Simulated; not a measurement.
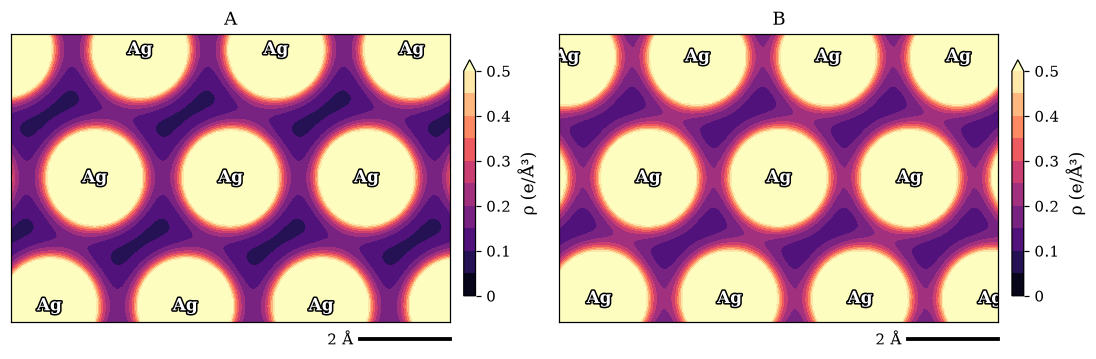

Ag. The valence electron density of two cells that differ in size and shape, on the (11̄0) plane of each (indices in the axes of the calculation cell), at one length scale and on one colour scale: A has 21.0 Å³ an atom and B 18.6.

A structure from a database of computed crystals, not necessarily the ambient phase; computed without spin polarisation.

Method: DFT PBEsol, scalar-relativistic, plane waves, PAW.

Core electrons are frozen (PAW), and the valence fields are smoothed inside the atomic spheres.

The larger cell:

```xyz
1
Lattice="-1.7384 1.7384 1.7384 1.7384 -1.7384 1.7384 1.7384 1.7384 -1.7384" Properties=species:S:1:pos:R:3 pbc="T T T"
Ag    0.0000    0.0000    0.0000
```

The smaller cell: a = 2.892 Å, b = 2.892 Å, c = 2.892 Å, α = 108.15°, β = 108.15°, γ = 112.15°.

### What does the compression do to the bonding and the properties?

From the larger cell to the smaller, the shortest Ag–Ag contact goes from 3.01 to 2.89 Å, and the density at its midpoint from 0.17 to 0.21 e/Å³; the pressure goes from −14 to −9 GPa.

Cost: of two timed runs behind this (PBEsol single point), the shorter took 5.7 s of wall time and the longer 13 s, on one thread of Intel Xeon at 2.7 GHz. Launch command: `dft run input.yaml --threads 1 --pin off --max-ram 2560MiB --backend cpu --events-out ev --progress --plain --runs-dir out`. The hosts were shared, and the program was a development build.
